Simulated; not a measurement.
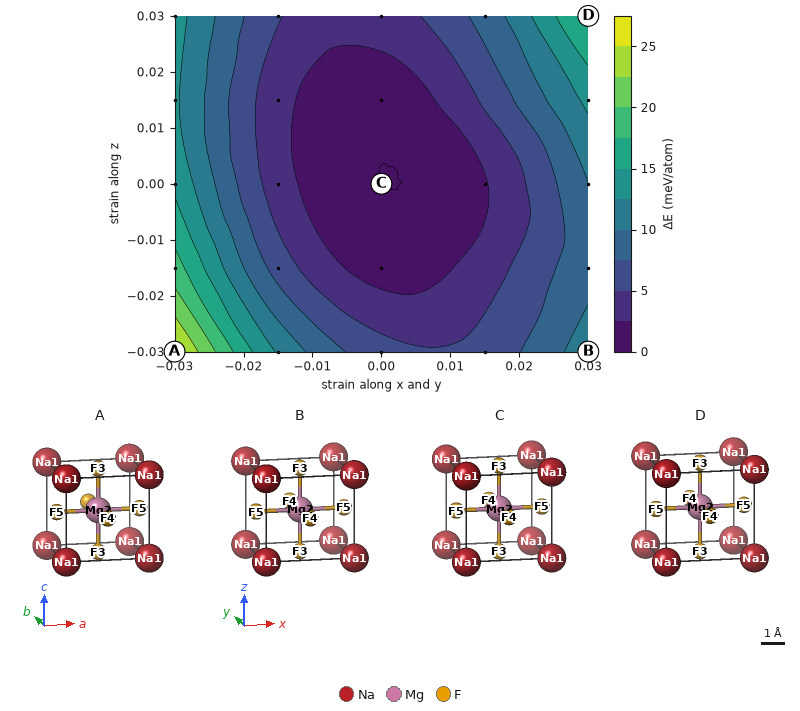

Crystalline NaMgF3 (Pm-3m): the cell is strained equally along x and y and separately along z, with the atoms kept at their fractional coordinates. x, y and z are the Cartesian axes of the input. The map is interpolated between the computed points (dots). The lettered frames are marked on it. A ball-and-stick model of the cell of the calculation, seen slightly off an axis.

These are results of an electronic-structure code, DFT PBE, scalar-relativistic, plane waves, PAW, not measurements. Set-up: plane-wave cutoff 420 eV; k-point mesh 6 × 6 × 6; occupations gaussian; smearing width 0.05 eV; no spin polarisation. Energies (free energies at the smearing named) are counted from the cell as listed in its source, which wasn't relaxed.

**Describe the energy landscape.**

In pairs of (strain along x and y; strain along z): the lowest computed point lies at (0.000, 0.000) (0.0 meV/atom), the highest at (−0.030, −0.030) (25.7 meV/atom). The valley is tilted: raising the in-plane strain is made harder by raising the strain along z. Over the ranges scanned the energy rises more along the first axis, the in-plane strain. The pressure runs from −4.9 GPa at (0.030, 0.030) to 8.0 GPa at (−0.030, −0.030). The frames lie at A (−0.030, −0.030): 25.7 meV/atom, B (0.030, −0.030): 11.3 meV/atom, C (0.000, 0.000): 0.0 meV/atom, D (0.030, 0.030): 18.3 meV/atom.

Timing: 23 of the runs behind this (PBE single point; inputs of 5 atoms) took 1.4 to 2.9 s of wall time each (median 2.7 s), on one thread (processor not recorded). The program was a development build.
